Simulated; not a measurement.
System: ZnCdSe2, space group P3m1, 4 atoms in the cell, relaxed with r2SCAN; a = 4.154 Å, c = 6.882 Å (hexagonal axes). Starting point: PBE, built-in PAW set, no spin polarisation, no spin-orbit coupling, 6×6×2 k mesh, 420 eV cutoff, fixed occupations. Many-body step: G0W0 with empty bands 307, screening cutoff 120 eV and frequency treatment contour deformation.

In PBE the smallest gap over these k points is 0.72 eV, with direct gaps of 0.72 eV at Γ, 2.32 eV at A and 3.73 eV at M.

### What does G0W0 give?

Over the k points that were corrected, the smallest gap goes from 0.72 eV in PBE (direct at Γ) to 1.49 eV in G0W0 (direct at Γ), a change of +0.77 eV (+108 %). Counted from the valence top, the lowest empty level moves by +0.77 eV at Γ, +0.83 eV at A and +0.75 eV at M; over the 9 points that were corrected the shifts run from +0.72 to +0.85 eV: a spread of 0.13 eV on a mean of 0.78 eV, so one scissor shift describes this level only roughly. The quasiparticle weight (renormalisation factor) lies between 0.72 and 0.76 for the top filled and first empty levels.

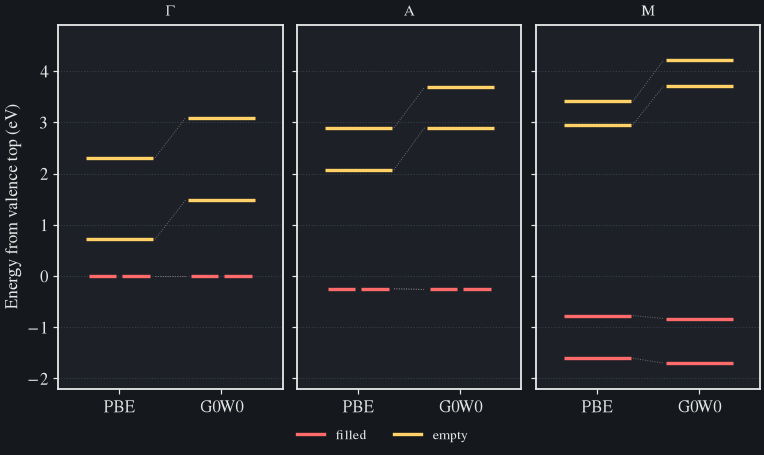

Levels at Γ, A and M in PBE and in G0W0, each set counted from its own valence top.

```
k point  PBE direct gap (eV)  G0W0 direct gap (eV)
      Γ                 0.72                  1.49
      A                 2.32                  3.16
      M                 3.73                  4.54
```

The k mesh is coarse (spacing up to 0.46 Å⁻¹), so the values aren't converged. The filled d shell of Cd and Zn makes such GW gaps lie low. The GW screening of so narrow a gap isn't settled on this k mesh. Spin-orbit coupling is left out, which matters for Se. The cell comes from a database of computed structures, and whether it is the stable form of this composition wasn't checked. Bands, cutoffs and mesh are finite, so these values aren't at the basis limit.

Timing: the run behind this (4 atoms in its input) took 9.8 min on 2 threads of Arm Neoverse V2, with a peak memory of 1.1 GiB. Launch command: `dft run input.yaml --threads 2 --pin off --max-ram 2211MiB --backend cpu --events-out ev --progress --plain --runs-dir out`. The host was shared, so the time is rough. The program was a development build.
